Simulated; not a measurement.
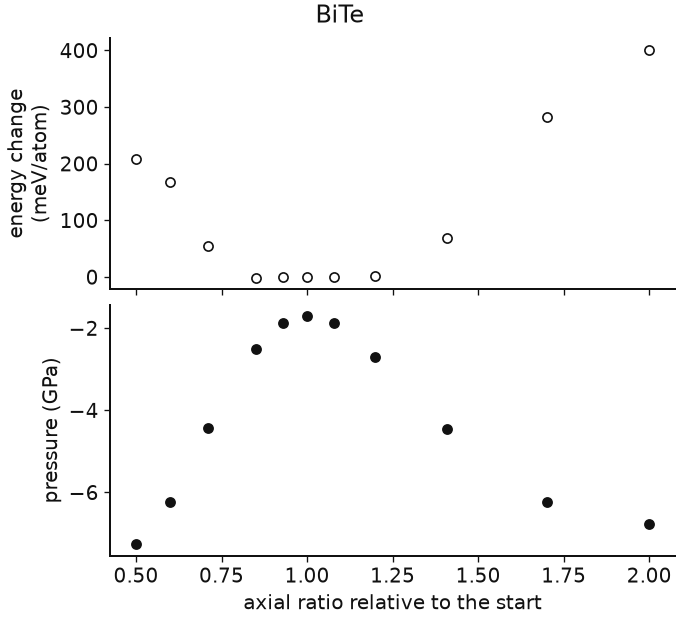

How it was computed, with an electronic-structure code: deformation of a crystal at fixed volume, lengths along the axis scaled against those across it, fractional coordinates fixed, by plane-wave density functional theory with PAW datasets, free energies less that of the undisturbed cell, pressure positive in compression; scalar-relativistic. Level: PBEsol, no spin polarisation.

- wave cutoff: 420 eV
- k mesh: 14×14×14
- occupations: Gaussian
- smearing width: 0.15 eV
- k shift: (0, 0, 0) (mesh steps)
- start: as given
- path: trigonal
- axis direction: (0.5774, 0.5774, 0.5774) (Cartesian unit vector)

Structure:
```xyz
2
Lattice="0.0000 3.2350 3.2350 3.2350 0.0000 3.2350 3.2350 3.2350 0.0000" Properties=species:S:1:pos:R:3 pbc="T T T"
Bi    0.0000    0.0000    0.0000
Te    3.2350    3.2350    3.2350
```

Caption: Energy change and pressure against relative axial ratio for BiTe, space group Fm-3m (No. 225).

The energy change is 209 meV/atom at relative axial ratio 0.50 and 401 meV/atom at 2.00; the lowest computed point is at relative axial ratio 0.85 (−1 meV/atom). The pressure goes from −7.264 GPa at relative axial ratio 0.50 to −6.772 GPa at 2.00, not monotonically, with a high of −1.709 GPa at 1.00.

Caveats: reference crystal is not relaxed.

Time and hardware: 11 of the runs behind this (PBEsol single point; inputs of 2 atoms) took 7.6 to 25 s of wall time each (median 19 s), on one thread of Intel Xeon Platinum 8259CL (Skylake/Cascade Lake). Launch command: `dft run input.yaml --threads 1 --pin off --max-ram 2560MiB --backend cpu --events-out ev --progress --plain --runs-dir out`. The hosts were shared, and the program was a development build.
